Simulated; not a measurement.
Input file:

```
crystal:
  lattice:
    - [3.2767014801, 0.0, 0.0]
    - [-1.6383507401, 2.8377067224, 0.0]
    - [0.0, 0.0, 58.1600772103]
  atoms:
    - { symbol: Se, position: [0.3333333333, 0.6666666667, 0.3617605119] }
    - { symbol: Mo, position: [0.6666666667, 0.3333333333, 0.3905476286] }
    - { symbol: Se, position: [0.3333333333, 0.6666666667, 0.4193347452] }
    - { symbol: Se, position: [0.6666666667, 0.3333333333, 0.4712128833] }
    - { symbol: Mo, position: [0.3333333333, 0.6666666667, 0.5] }
    - { symbol: Se, position: [0.6666666667, 0.3333333333, 0.5287871167] }
    - { symbol: Se, position: [0.3333333333, 0.6666666667, 0.5806652548] }
    - { symbol: Mo, position: [0.6666666667, 0.3333333333, 0.6094523714] }
    - { symbol: Se, position: [0.3333333333, 0.6666666667, 0.6382394881] }
  periodic: [true, true, false]
basis:
  ecutwfc: 420
kpoints:
  mp_grid: { grid: [9, 9, 1] }
hamiltonian:
  xc: pbe
  dispersion: d3bj
scf:
  occupations: { method: gaussian, width: 0.02 }
output:
  forces: true
  stress: true
  eigenvalues: true
  write_density: true
  write_potential: true
  elf: true
  volumetric_format: npy
relax:
  adjacent_minimum: "off"
  f_tol: 0.005
  max_steps: 80
  cell: { stress_2d_tol: 0.02 }
```

Run with:

```sh
dft run input.yaml --threads 8 --pin off --max-ram 22528MiB --backend cpu --events-out ev --progress --plain --runs-dir out
```

Computed without spin polarisation.

Theory: DFT PBE+D3(BJ), scalar-relativistic, plane waves, PAW.

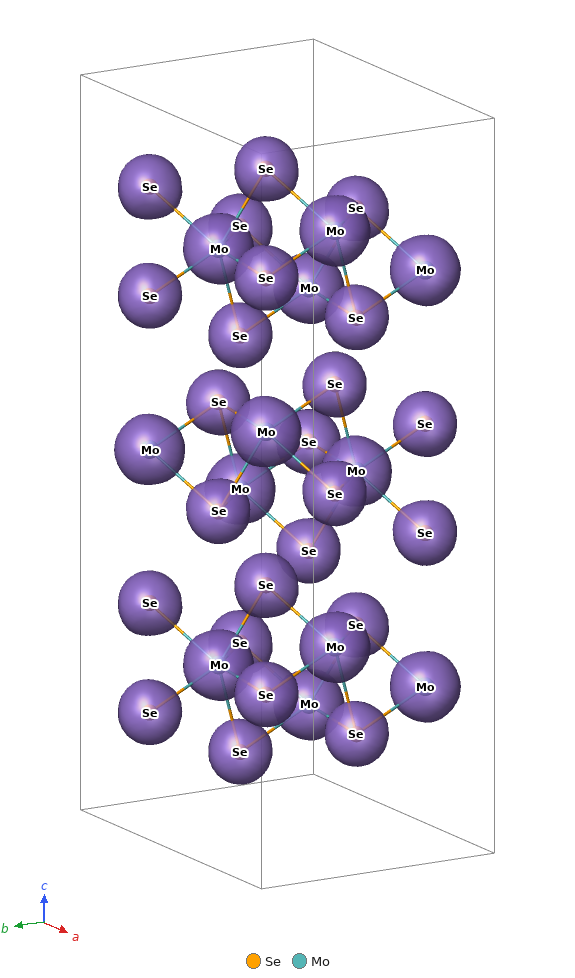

MoSe2 (slab). Isosurface of the valence charge density (pseudo) at 0.8 e/Å³ (purple), seen at an oblique angle. Sticks mark near contacts.

Core electrons are frozen (PAW), and the valence fields are smoothed inside the atomic spheres.

Q: How is the density connected at this value?

A: At this value the density breaks into separate islands; it holds about 75 % of the electrons treated as valence (semicore included). It bridges none of the near contacts. It is pinched off along the sampled Mo–Se (2.53 Å) contacts. On the grid the lowest density along these lines, outside the cores, is 0.53 e/Å³ (Mo–Se, 2.53 Å).

Q: Metal or insulator at this level of theory?

A: It is gapped, with a Kohn–Sham gap of 1.0 eV on the k-point mesh, an upper bound to the gap of this method.
